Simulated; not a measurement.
**What a change does: band-structure calculation on CdS**

System: CdS (4 atoms in the cell).
Method of run 1: DFT, PBE, plane waves, PAW, no spin polarisation.

The structure derives from an entry of the Crystallography Open Database. The geometry comes from this level: r2SCAN (a point of a series of strains). Text and figures count atoms from 1; the logs count them from 0 in places.

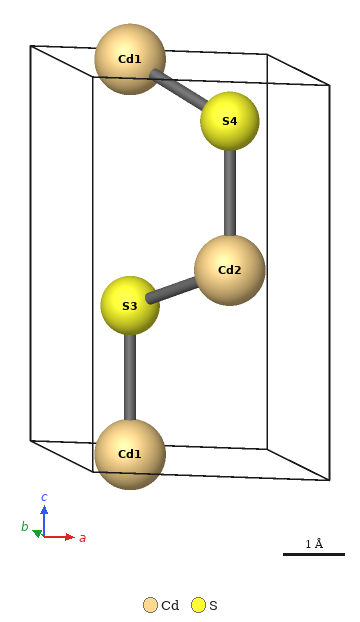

Fig. 1: The structure (ball-and-stick view of the cell of the calculation, seen slightly off an axis; atoms are numbered from 1 in the order of the input). Near neighbours in the crystal (not all of them lie inside the picture): Cd has 4 S at 2.49 Å; S has 4 Cd at 2.49 Å.

**Input file, run 1**
```yaml
crystal:
  lattice:
    - [4.0738324942, 0.0, 0.0]
    - [-2.0369162471, 3.5280424308, 0.0]
    - [0.0, 0.0, 6.6184771483]
  atoms:
    - { symbol: Cd, position: [0.3333333333, 0.6666666667, -0.0009650885] }
    - { symbol: Cd, position: [0.6666666667, 0.3333333333, 0.4990349115] }
    - { symbol: S, position: [0.3333333333, 0.6666666667, 0.3759650885] }
    - { symbol: S, position: [0.6666666667, 0.3333333333, 0.8759650885] }
kpoints:
  mp_grid: { grid: [12, 12, 4] }
  band_path:
    path:
      - [0.0, 0.0, 0.0]
      - [0.5, 0.0, 0.0]
      - [0.3333333333, 0.3333333333, 0.0]
      - [0.0, 0.0, 0.5]
      - [0.5, 0.0, 0.5]
      - [0.3333333333, 0.3333333333, 0.5]
    npoints: 1
hamiltonian:
  xc: pbe
scf:
  occupations: { method: fermi_dirac, width: 0.02 }
  n_extra_bands: 5
output:
  forces: true
  stress: true
  eigenvalues: true
```

Launched with:
```bash
dft run input.yaml --threads 4 --pin off --max-ram 3686MiB --backend cpu --events-out ev --progress --plain --runs-dir out
```

Hardware: 4 threads of Arm Neoverse N1, 16 GiB of memory available, shared host.

**Output, shortened to warnings, some set-up lines, iterations and results (run 1)**
```
Basis set: ecut = 420 eV, 1811 PW (Γ), exchange–correlation on 60×60×90 points (8 copies of the dense FFT grid, shifted against one another)
Symmetry: 12 space group operations
k-points: 57 of 576 (time reversal used)
Initial density: superposition of atomic densities (neutral atoms: chi_scale 0, normalization atom), corrected by the library's trained network
[...]
SCF iter   1: F=—  HF=-18315.507149 eV  |F-HF|=—  |Δ(HF+E_count)|=         —  Δρ=6.42e-4  dr2=3.79e-4  ethr=1.77e-3  ⟨swp⟩=6.2  Hψ=7248  notcnv=0
SCF iter   2: F=—  HF=-18315.508759 eV  |F-HF|=—  |Δ(HF+E_count)|=   1.61e-3  Δρ=2.86e-4  dr2=8.11e-5  ethr=7.30e-7  ⟨swp⟩=2.8  Hψ=3844  notcnv=0  defer=3
SCF iter   3: F=—  HF=-18315.508824 eV  |F-HF|=—  |Δ(HF+E_count)|=   6.52e-5  Δρ=1.27e-4  dr2=1.37e-5  ethr=1.56e-7  ⟨swp⟩=2.0  Hψ=2085  notcnv=0  defer=3
SCF iter   4: F=—  HF=-18315.508858 eV  |F-HF|=—  |Δ(HF+E_count)|=   3.37e-5  Δρ=3.49e-5  dr2=1.20e-6  ethr=2.64e-8  ⟨swp⟩=2.0  Hψ=2736  notcnv=0  defer=3
SCF iter   5: F=-18315.508860 eV  HF=-18315.508860 eV  |F-HF|=1.07e-7  |Δ(HF+E_count)|=   2.47e-6  Δρ=1.08e-5  dr2=9.83e-8  ethr=2.31e-9  ⟨swp⟩=2.0  Hψ=2736  notcnv=0  defer=3
SCF iter   6: F=-18315.508860 eV  HF=-18315.508860 eV  |F-HF|=3.91e-9  |Δ(HF+E_count)|=   1.29e-7  Δρ=3.09e-6  dr2=1.14e-8  ethr=1.89e-10  ⟨swp⟩=5.1  Hψ=7501  notcnv=0
SCF 1 converged in 6 iterations: F = -18315.508860 eV  dr2 = 1.14e-8
NSCF: frozen V_eff on 6 k-points
SCF converged after 6 iterations
Free energy (F): -18315.508860 eV
Harris-Foulkes:  -18315.508860 eV  (|F-HF|=3.91e-9)
Internal energy: -18315.508860 eV  (E = F + TS)
E sigma→0 (E₀):  -18315.508860 eV
Fermi energy:    8.190494 eV
--- Per-component energies (eV) ---
  E_band       = -987.584235
  E_kinetic    = 1226.385518
  E_local      = -7908.041656  (includes V_loc(G=0)·N_el)
  E_nonlocal   = 124.238534
  E_hartree    = 3639.893668
  E_xc         = -549.105447
  E_vxc        = -620.029356  (∫ρ·V_xc dr)
  E_paw        = -9367.288034  (= ΣΔE_a)
  E_vpaw       = -1089.930888  (= ΣTr[D̂ρ^β])
  E_aug_tail   = 0.000031  (compensation charges beyond the density's cutoff)
  E_ewald      = -5481.591474
  E_smearing   = -0.000000  (= −TS)
  E_closure    = 0.000000  (closes the sum)
  Σ components = -18315.508860   (vs F -18315.508860, Δ=0.00e0)
--- Forces (eV/Å), atoms counted from 1 ---
  atom   1  Cd     0.00000000    -0.00000000     0.00408079
  atom   2  Cd     0.00000000    -0.00000000     0.00408079
  atom   3  S      0.00000000     0.00000000    -0.00408167
  atom   4  S     -0.00000000    -0.00000000    -0.00408167
  max |Σ_I F_I| component: 1.77e-6 eV/Å
--- Stress (GPa, compression-positive) ---
        5.905729      -0.000000      -0.000000
        0.000000       5.905729      -0.000000
       -0.000000       0.000000       5.985541
  P = ⅓ Tr σ = 5.9323 GPa (59.323 kbar)
```

The input of run 2 differs as follows (lines with − go, lines with + come):
```diff
-  xc: pbe
+  xc: r2scan
-  occupations: { method: fermi_dirac, width: 0.02 }
+  occupations: { method: fixed }
```

Predict how the results change.

The total energies belong to different methods, so their difference says nothing on which is more stable or more accurate. The gap on the mesh goes from 1.32 to 1.79 eV. The pressure goes from 5.93 to 4.60 GPa. The functional changes from PBE to r2SCAN. The number of SCF iterations is the same. The default cutoff goes from 420 to 500 eV with the change. The plane waves at Γ go from 1811 to 2383. On the same kind of shared host run 2 took about 2.7 times as long.

**Output, shortened to warnings, some set-up lines, iterations and results (run 2)**
```
Basis set: ecut = 500 eV, 2383 PW (Γ), exchange–correlation on 120×120×200 points (64 copies of the dense FFT grid, shifted against one another)
Symmetry: 12 space group operations
k-points: 57 of 576 (time reversal used)
Initial density: superposition of atomic densities (neutral atoms: chi_scale 0, normalization atom), corrected by the library's trained network
[...]
SCF iter   1: F=—  HF=-18351.115959 eV  |F-HF|=—  |Δ(HF+E_count)|=         —  Δρ=6.12e-3  dr2=1.91e-2  dr2_τ=3.44e-2  ethr=1.77e-3  ⟨swp⟩=4.9  Hψ=6073  notcnv=0  defer=164
SCF iter   2: F=—  HF=-18351.142062 eV  |F-HF|=—  |Δ(HF+E_count)|=   2.61e-2  Δρ=3.50e-3  dr2=4.93e-3  dr2_τ=9.35e-4  ethr=3.66e-5  ⟨swp⟩=3.1  Hψ=3525  notcnv=0  defer=169
SCF iter   3: F=—  HF=-18351.144164 eV  |F-HF|=—  |Δ(HF+E_count)|=   2.10e-3  Δρ=7.60e-4  dr2=3.72e-4  dr2_τ=2.67e-5  ethr=9.48e-6  ⟨swp⟩=2.6  Hψ=2780  notcnv=0  defer=169
SCF iter   4: F=—  HF=-18351.144327 eV  |F-HF|=—  |Δ(HF+E_count)|=   1.64e-4  Δρ=1.42e-4  dr2=1.90e-5  dr2_τ=9.53e-7  ethr=7.15e-7  ⟨swp⟩=2.8  Hψ=3234  notcnv=0  defer=169
SCF iter   5: F=—  HF=-18351.144357 eV  |F-HF|=—  |Δ(HF+E_count)|=   2.94e-5  Δρ=4.93e-5  dr2=2.34e-6  dr2_τ=8.81e-8  ethr=3.65e-8  ⟨swp⟩=2.0  Hψ=2628  notcnv=0  defer=57
SCF iter   6: F=-18351.144358 eV  HF=-18351.144358 eV  |F-HF|=4.19e-8  |Δ(HF+E_count)|=   1.29e-6  Δρ=8.59e-6  dr2=9.97e-8  dr2_τ=5.80e-9  ethr=1.92e-10  ⟨swp⟩=8.3  Hψ=9902  …
SCF 1 converged in 6 iterations: F = -18351.144358 eV  dr2 = 9.97e-8
NSCF: frozen V_eff on 6 k-points
SCF converged after 6 iterations
Free energy (F): -18351.144358 eV
Harris-Foulkes:  -18351.144358 eV  (|F-HF|=4.19e-8)
Internal energy: -18351.144358 eV  (E = F + TS)
E sigma→0 (E₀):  -18351.144358 eV
Fermi energy:    7.253847 eV
--- Per-component energies (eV) ---
  E_band       = -1042.205027
  E_kinetic    = 1227.063236
  E_local      = -7913.213434  (includes V_loc(G=0)·N_el)
  E_nonlocal   = 126.162210
  E_hartree    = 3644.791849
  E_xc         = -521.584134
  E_vxc        = -682.746365  (∫ρ·V_xc dr)
  E_paw        = -9431.423550  (= ΣΔE_a)
  E_vpaw       = -1132.549127  (= ΣTr[D̂ρ^β])
  E_aug_tail   = 0.000014  (compensation charges beyond the density's cutoff)
  E_vtau       = 43.493344  (kinetic-family band-sum trace: ∫τ·v_τ [+ j·A + Jᵃ·Aᵃ] dr)
  E_ewald      = -5481.591474
  E_core_change = -1.349075  (= ΣΔE_core)
  E_smearing   = -0.000000  (= −TS)
  E_closure    = 0.000000  (closes the sum)
  Σ components = -18351.144358   (vs F -18351.144358, Δ=0.00e0)
--- Forces (eV/Å), atoms counted from 1 ---
  atom   1  Cd     0.00000000     0.00000000     0.00243835
  atom   2  Cd     0.00000000    -0.00000000     0.00243835
  atom   3  S      0.00000000     0.00000000    -0.00248942
  atom   4  S     -0.00000000    -0.00000000    -0.00248942
  max |Σ_I F_I| component: 1.02e-4 eV/Å
--- Stress (GPa, compression-positive) ---
        4.591315       0.000000      -0.000000
        0.000000       4.591315       0.000000
       -0.000000       0.000000       4.613883
  P = ⅓ Tr σ = 4.5988 GPa (45.988 kbar)
```

**The two runs side by side**

| quantity | run 1 | run 2 |
| --- | --- | --- |
| outcome | converged | converged |
| free energy per atom (eV) | −4578.8772 | −4587.7861 |
| gap on the mesh (eV) | 1.32 | 1.79 |
| pressure (GPa) | 5.93 | 4.60 |
| largest force (eV/Å) | 0.004 | 0.002 |
| SCF iterations | 6 | 6 |
| irreducible k-points | 57 | 57 |
| plane waves at Γ | 1811 | 2383 |
| wall time (shared host) | 6.8 s | 18 s |

For run 1: The cell is under a pressure of 5.9 GPa at this level, so it is not at its volume of zero pressure.
